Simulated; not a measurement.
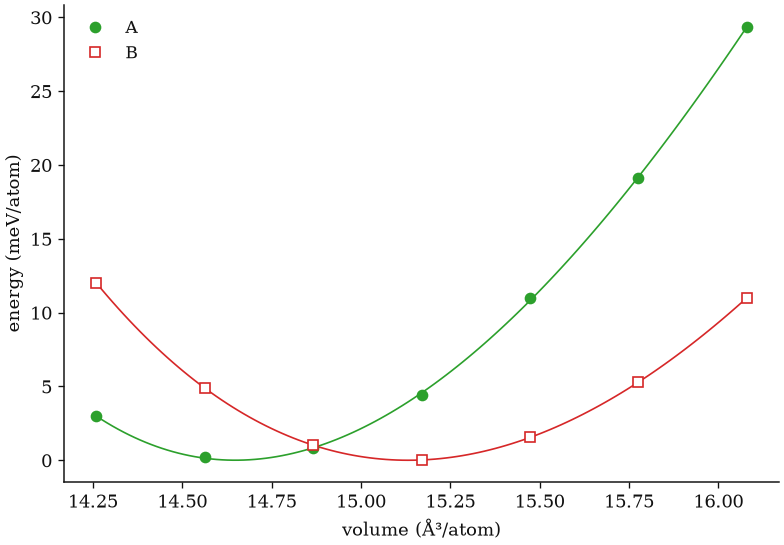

The picture above shows the energy against volume, with one curve for each functional, for Zn (space group Fm-3m). The labels are replaced by letters. In alphabetical order the cases are: PBE; r2SCAN0.

Computed with an electronic-structure code: plane-wave DFT, no spin polarisation; energies at scaled volumes of the given cell, shape and fractions fixed, counted from the fit's minimum, third-order Birch-Murnaghan fit. All runs: no spin polarisation.

```json
{"setting": "potentials", "value": "built-in PAW"}
```

Which letter stands for which functional?

A: r2SCAN0; B: PBE.

Caveats: coarse k mesh (r2SCAN0).

Timing: 16 timed runs behind this took 0.99 s to 4 min of wall time each (median 21 s), on one thread of Arm Neoverse V1 or Intel Xeon at 2.3 GHz. The hosts were shared, so the times are rough. The program was a development build.
